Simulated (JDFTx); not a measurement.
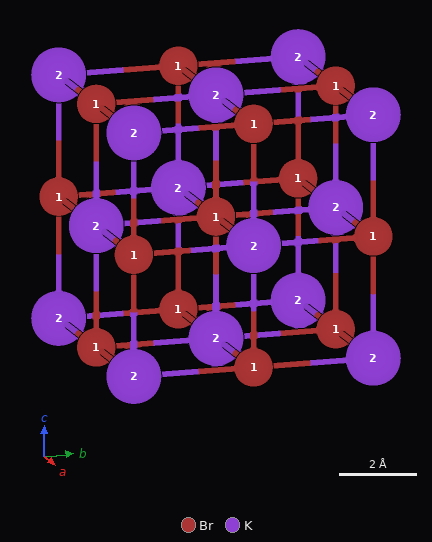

**Figure 1.** The input geometry (ball-and-stick view of the cell 4 times as large as that of the calculation, set on its symmetry axes, seen slightly off an axis; atoms are numbered from 1 in the order of the input).

**Screening calculation of KBr**

System: KBr (Fm-3m, 2 atoms in the cell).
Method: Kohn-Sham DFT of a periodic cell, LDA, PseudoDojo-SR-LDA-0.4.1-standard, no spin polarisation (JDFTx 1.7.0 (patched build)).

The structure derives from an entry of the Crystallography Open Database.

**The program's output**
```
*************** JDFTx 1.7.0 (patched build) ***************

Input parsed successfully to the following command list (including defaults):
[... the input with its defaults ...]

---------- Initializing the Grid ----------
R =
[            0       6.2361       6.2361  ]
[       6.2361            0       6.2361  ]
[       6.2361       6.2361            0  ]
unit cell volume = 485.03
G =
[  -0.503776   0.503776   0.503776  ]
[   0.503776  -0.503776   0.503776  ]
[   0.503776   0.503776  -0.503776  ]
Minimum fftbox size, Smin = [  68  68  68  ]
Chosen fftbox size, S = [  70  70  70  ]

---------- Initializing tighter grid for wavefunction operations ----------
R =
[            0       6.2361       6.2361  ]
[       6.2361            0       6.2361  ]
[       6.2361       6.2361            0  ]
unit cell volume = 485.03
G =
[  -0.503776   0.503776   0.503776  ]
[   0.503776  -0.503776   0.503776  ]
[   0.503776   0.503776  -0.503776  ]
Minimum fftbox size, Smin = [  48  48  48  ]
Chosen fftbox size, S = [  48  48  48  ]

---------- Exchange Correlation functional ----------
Initalized Slater LDA exchange.
Initalized Perdew-Wang LDA correlation.

---------- Setting up pseudopotentials ----------
Width of ionic core gaussian charges (only for fluid interactions / plotting) set to 0

Reading pseudopotential file 'pseudo/Br.upf':
  'Br' pseudopotential, 'SLA  PW   NOGX NOGC' functional
  Generated using ONCVPSP code by D. R. Hamann
  7 valence electrons, 2 orbitals, 6 projectors, 1001 radial grid points, with lMax = 2
    4S    l: 0   occupation:  2.0   eigenvalue: -0.746748
    4P    l: 1   occupation:  5.0   eigenvalue: -0.294086
  Core radius for overlap checks: 1.88 bohrs.

Reading pseudopotential file 'pseudo/K.upf':
  'K' pseudopotential, 'SLA  PW   NOGX NOGC' functional
  Generated using ONCVPSP code by D. R. Hamann
  9 valence electrons, 3 orbitals, 6 projectors, 1001 radial grid points, with lMax = 2
    3S    l: 0   occupation:  2.0   eigenvalue: -1.292907
    3P    l: 1   occupation:  6.0   eigenvalue: -0.692317
    4S    l: 0   occupation:  1.0   eigenvalue: -0.089219
  WARNING: large normalization error in atomic orbital 2s (integral: 0.983987).
  Core radius for overlap checks: 1.56 bohrs.

Initialized 2 species with 2 total atoms.

Folded 1 k-points by 4x4x4 to 64 k-points.

---------- Setting up k-points, bands, fillings ----------
No reducable k-points.
Computing the number of bands and number of electrons
Calculating initial fillings.
nElectrons:  16.000000   nBands: 24   nStates: 64

----- Setting up reduced wavefunction bases (one per k-point) -----
average nbasis = 5013.172 , ideal nbasis = 5003.987

----- Initializing Supercell corresponding to k-point mesh -----
Lattice vector linear combinations in supercell:
[   4   0   0  ]
[   0   4   0  ]
[   0   0   4  ]
Supercell lattice vectors:
[  0  24.9444  24.9444  ]
[  24.9444  0  24.9444  ]
[  24.9444  24.9444  0  ]

-------- Setting up exchange kernel --------
3D periodic kernel with unmodified G=0.

---------- Setting up ewald sum ----------
Optimum gaussian width for ewald sums = 2.832327 bohr.
Real space sum over 1331 unit cells with max indices [  5  5  5  ]
Reciprocal space sum over 2197 terms with max indices [  6  6  6  ]

---------- Allocating electronic variables ----------
Initializing wave functions:  linear combination of atomic orbitals
Note: number of bands (24) exceeds available atomic orbitals (9)
Br pseudo-atom occupations:   s ( 2 )  p ( 5 )
K pseudo-atom occupations:   s ( 2 1 )  p ( 6 )
	FillingsUpdate:  mu: +0.136721525  nElectrons: 16.000000
LCAOMinimize: Iter:   0  F: -42.1738846007842341  |grad|_K:  9.535e-04  alpha:  1.000e+00
	FillingsUpdate:  mu: +0.100000000  nElectrons: 16.000000
LCAOMinimize: Iter:   1  F: -42.1837061453130033  |grad|_K:  3.781e-05  alpha:  5.362e-01  linmin: -4.383e-01  cgtest:  9.059e-01
LCAOMinimize: Encountered beta<0, resetting CG.
[... 4 lines of inner loops ...]
LCAOMinimize: Encountered beta<0, resetting CG.
	FillingsUpdate:  mu: +0.100000000  nElectrons: 16.000000
LCAOMinimize: Iter:   4  F: -42.1837210221273153  |grad|_K:  3.369e-08  alpha:  6.799e-01  linmin: -7.090e-05  cgtest:  2.527e-04
LCAOMinimize: Converged (|Delta F|<1.000000e-06 for 2 iters).

-------- Electronic minimization -----------
Will mix electronic density at each iteration.
	FillingsUpdate:  mu: +0.100000000  nElectrons: 16.000000
	FillingsUpdate:  mu: +0.100000000  nElectrons: 16.000000
SCF: Cycle:  0   F: -42.195251462056120   dF: -1.153e-02   |Residual|: 2.979e-02   |deigs|: 2.392e-01
	FillingsUpdate:  mu: +0.100000000  nElectrons: 16.000000
SCF: Cycle:  1   F: -42.197994727508217   dF: -2.743e-03   |Residual|: 9.561e-03   |deigs|: 2.254e-02
	FillingsUpdate:  mu: +0.100000000  nElectrons: 16.000000
SCF: Cycle:  2   F: -42.198407540799870   dF: -4.128e-04   |Residual|: 3.339e-03   |deigs|: 8.452e-03
	FillingsUpdate:  mu: +0.100000000  nElectrons: 16.000000
SCF: Cycle:  3   F: -42.198430007838198   dF: -2.247e-05   |Residual|: 8.271e-04   |deigs|: 2.555e-03
	FillingsUpdate:  mu: +0.100000000  nElectrons: 16.000000
SCF: Cycle:  4   F: -42.198431503535325   dF: -1.496e-06   |Residual|: 3.142e-04   |deigs|: 5.102e-04
	FillingsUpdate:  mu: +0.100000000  nElectrons: 16.000000
SCF: Cycle:  5   F: -42.198431849649396   dF: -3.461e-07   |Residual|: 5.582e-05   |deigs|: 3.305e-04
	FillingsUpdate:  mu: +0.100000000  nElectrons: 16.000000
SCF: Cycle:  6   F: -42.198431935329651   dF: -8.568e-08   |Residual|: 2.965e-05   |deigs|: 2.817e-04
	FillingsUpdate:  mu: +0.100000000  nElectrons: 16.000000
SCF: Cycle:  7   F: -42.198431956779025   dF: -2.145e-08   |Residual|: 8.683e-06   |deigs|: 2.672e-04
	FillingsUpdate:  mu: +0.100000000  nElectrons: 16.000000
SCF: Cycle:  8   F: -42.198431962300575   dF: -5.522e-09   |Residual|: 4.493e-06   |deigs|: 2.430e-04
	FillingsUpdate:  mu: +0.100000000  nElectrons: 16.000000
SCF: Cycle:  9   F: -42.198431963990998   dF: -1.690e-09   |Residual|: 9.233e-07   |deigs|: 8.957e-04
	FillingsUpdate:  mu: +0.100000000  nElectrons: 16.000000
SCF: Cycle: 10   F: -42.198431964311361   dF: -3.204e-10   |Residual|: 6.178e-07   |deigs|: 1.105e-03
	FillingsUpdate:  mu: +0.100000000  nElectrons: 16.000000
SCF: Cycle: 11   F: -42.198431964420585   dF: -1.092e-10   |Residual|: 2.311e-07   |deigs|: 1.971e-03
SCF: Converged (|Delta E|<1.000000e-09 for 2 iters).

Setting wave functions to eigenvectors of Hamiltonian
Converging empty states (this may take a while):
EmptyStates: None of the convergence criteria satisfied.
|deigs|: 2.786e-03

# Stress tensor in Cartesian coordinates [Eh/a0^3]:
[  5.62705e-05  3.72325e-11 -5.67252e-11  ]
[  3.72325e-11  5.62707e-05  8.48819e-11  ]
[ -5.67252e-11  8.48819e-11  5.62709e-05  ]

# Ionic positions in cartesian coordinates:
ion Br   6.236096211300000   6.236096211300000   6.236096211300000 1
ion K   0.000000000000000   0.000000000000000   0.000000000000000 1

# Forces in Cartesian coordinates:
force Br   0.000000018539263  -0.000000067072204  -0.000000088020714 1
force K   0.000000034462431  -0.000000065918453   0.000000030402926 1

# Energy components:
   Eewald =      -29.3989375836096940
       EH =        9.5892314946510862
     Eloc =      -35.8579224634412412
      Enl =        6.5919801285712092
      Exc =      -11.4118468104815527
 Exc_core =        3.6333349714289582
       KE =       14.6557282984606427
-------------------------------------
     Etot =      -42.1984319644205854

IonicMinimize: Iter:   0  F: -42.198431964420585  |grad|_K:  3.450e-08
IonicMinimize: Converged (|grad|_K<1.000000e-04).

#--- Lowdin population analysis ---
# oxidation-state Br -0.648
# oxidation-state K +0.705

Dumping 'run.eigStats' ...
	eMin: -0.978389 at state 0 ( [ +0.000000 +0.000000 +0.000000 ] spin 0 )
	HOMO: +0.030695 at state 0 ( [ +0.000000 +0.000000 +0.000000 ] spin 0 )
	mu  : +0.100000
	LUMO: +0.178840 at state 0 ( [ +0.000000 +0.000000 +0.000000 ] spin 0 )
	eMax: +0.780682 at state 0 ( [ +0.000000 +0.000000 +0.000000 ] spin 0 )
	HOMO-LUMO gap: +0.148145
	Optical gap  : +0.148145 at state 0 ( [ +0.000000 +0.000000 +0.000000 ] spin 0 )
Dumping polarizability matrix:
	Setting up reduced basis at Ecut=5: nbasis = 268 for k = [   0.000   0.250   0.000  ]
	Computing NonInteracting polarizability in plane-wave basis
	Clearing orthogonal wavefunctions (C) to free memory.
	Applying Coulomb kernel
	Forming Coulomb matrix
	Applying Exchange-Correlation kernel
	Forming Exchange-Correlation matrix
	Computing External and Total polarizability matrices in PW basis
	Dumping 'run.epsInvEigs' ... Done.
	head(epsInv): 0.40795   1/head(epsInv): 2.45128
	Computing transformation matrix from PW to Total polarizability eigen-basis
	Transforming output quantities to Total polarizability eigen-basis
	Dumping 'run.pol_*' ... Done.
WARNING: the last solve of the electrons (or of bands or displaced states from it) ended unconverged.
Done!
```

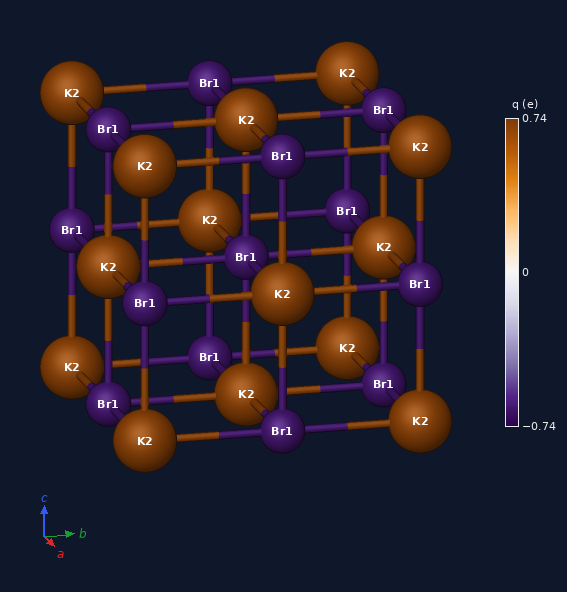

**Figure 2.** Löwdin charges, as the colour of each atom (ball-and-stick view of the cell 4 times as large as that of the calculation, set on its symmetry axes, seen slightly off an axis; atoms are numbered from 1 in the order of the input). By element: Br −0.65 and K +0.70 e.

The run was set up as follows.

**The input**
```
lattice \
    0.0000000000     6.2360962113     6.2360962113 \
    6.2360962113     0.0000000000     6.2360962113 \
    6.2360962113     6.2360962113     0.0000000000
coords-type Cartesian
ion Br     6.2360962113     6.2360962113     6.2360962113 1
ion K      0.0000000000     0.0000000000     0.0000000000 1

ion-species pseudo/Br.upf
ion-species pseudo/K.upf
elec-cutoff 36 288
elec-ex-corr lda-PW
exchange-regularization None
kpoint-folding 4 4 4
elec-smearing Fermi 0.0018374661
elec-n-bands 24
symmetries none
electronic-SCF nIterations 100 energyDiffThreshold 1e-09
electronic-minimize nIterations 30 energyDiffThreshold 1e-7
converge-empty-states yes
forces-output-coords Cartesian
polarizability Total 5 8
polarizability-kdiff 0.0000000000 0.2500000000 0.0000000000

dump-name run.$VAR
dump End Ecomponents EigStats BandEigs Kpoints Forces Stress ElecDensity Dtot KEdensity
```

Launch command:
```bash
jdftx -c 1 -i KBr.in -o KBr.out
```

**Key numbers**

- outcome: converged
- space group (tolerance 0.01 Å): Fm-3m (225)
- electrons treated: 16
- free energy: −1148.2778 eV
- gap on the k-point mesh: 4.03 eV
- pressure: −1.66 GPa
- largest force (length of the vector): under 0.001 eV/Å
- hardware: 1 thread of Intel Xeon @ 2.50GHz (Skylake/Cascade Lake), 16 GiB of memory available, shared host
- wall time: 7.9 min
- peak memory: 0.36 GiB

**Remarks**

Notes on the run: WARNING: large normalization error in atomic orbital 2s (integral: 0.983987); WARNING: the last solve of the electrons (or of bands or displaced states from it) ended unconverged. Points of doubt noted for this run: coarse mesh.
